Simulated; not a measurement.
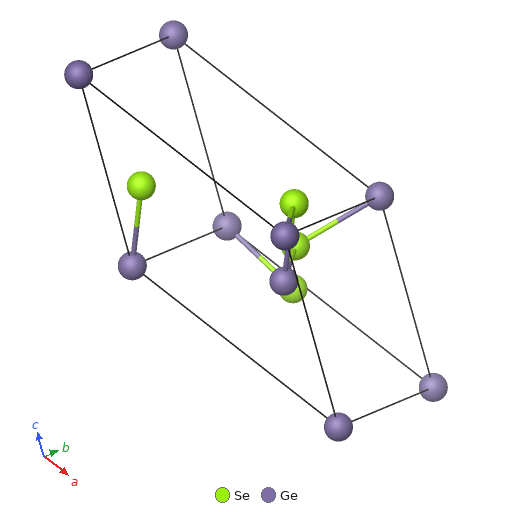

System: GeSe₂, space group I-42d (No. 122). The picture shows the cell.

Starting cell:
```
CELL_PARAMETERS angstrom
-2.96832 2.96832 4.78565
2.96832 -2.96832 4.78565
2.96832 2.96832 -4.78565
ATOMIC_POSITIONS crystal
Se 0.11296 0.12500 0.48796
Se 0.87500 0.36296 0.98796
Se 0.37500 0.88704 0.01204
Se 0.63704 0.62500 0.51204
Ge 0.00000 0.00000 0.00000
Ge 0.75000 0.25000 0.50000
```

Calculation: Born effective charges by linear response at the zone centre, in units of the proton charge, Cartesian axes of the given cell; plane-wave DFT, no spin polarisation. Level: PBE.

```csv
setting,value
k mesh,6×6×6
occupations,fixed
potentials,built-in PAW
wave cutoff,420 eV
density cutoff,1680 eV
program settings,"xc grid level 2, xc grid task dfpt_response"
```

What does the calculation give for the mean Born effective charge of each atom? The cases: Se 1; Se 2; Se 3; Se 4; Ge 1; Ge 2.

Ge 1 and Ge 2 share the largest size, 2.82 e, and the charges add up to 0.00 e. Se 1, Se 2, Se 3 and Se 4 are equally anisotropic; for Se 1: its diagonal components run from −1.88 to −0.91 e.

```json
{"atom": "Se 1", "mean Born effective charge (e)": "-1.41", "Born charge xx (e)": "-1.875", "Born charge zz (e)": "-1.443"}
{"atom": "Se 2", "mean Born effective charge (e)": "-1.41", "Born charge xx (e)": "-0.913", "Born charge zz (e)": "-1.443"}
{"atom": "Se 3", "mean Born effective charge (e)": "-1.41", "Born charge xx (e)": "-0.913", "Born charge zz (e)": "-1.443"}
{"atom": "Se 4", "mean Born effective charge (e)": "-1.41", "Born charge xx (e)": "-1.875", "Born charge zz (e)": "-1.443"}
{"atom": "Ge 1", "mean Born effective charge (e)": "2.82", "Born charge xx (e)": "2.788", "Born charge zz (e)": "2.887"}
{"atom": "Ge 2", "mean Born effective charge (e)": "2.82", "Born charge xx (e)": "2.788", "Born charge zz (e)": "2.887"}
```

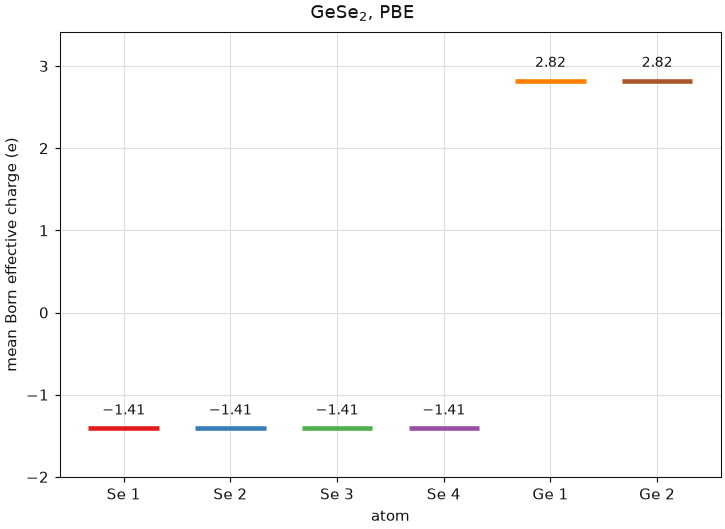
